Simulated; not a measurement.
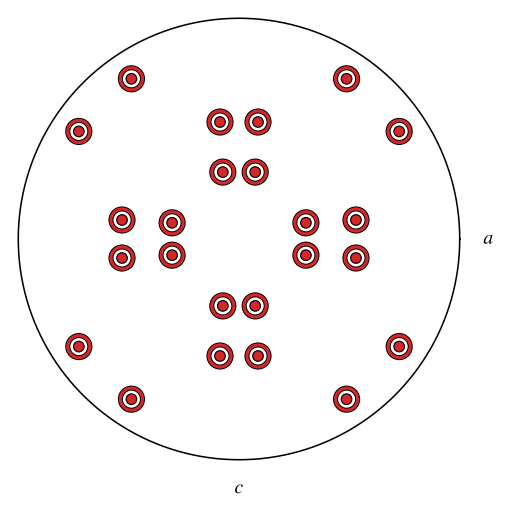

Stereographic projection: filled dots lie in the upper hemisphere, open rings in the lower. The b axis points at the viewer. The poles are all faces of one general form. Computed from the symmetry operations of a computed or model structure of composition ZrO2.

Q: Identify the point group and its elements.

A: m-3m (Oh), order 48, cubic system: three fourfold axes, four threefold axes, six twofold axes, nine mirror planes, an inversion centre.

Q: Which physical properties does it allow?

A: It is centrosymmetric, so neither piezoelectric nor pyroelectric; it is not chiral.

Cost: a run of the r2SCAN single point behind this needed 20 s (wall time) on one thread of Arm Neoverse V1. Shared host; development build.
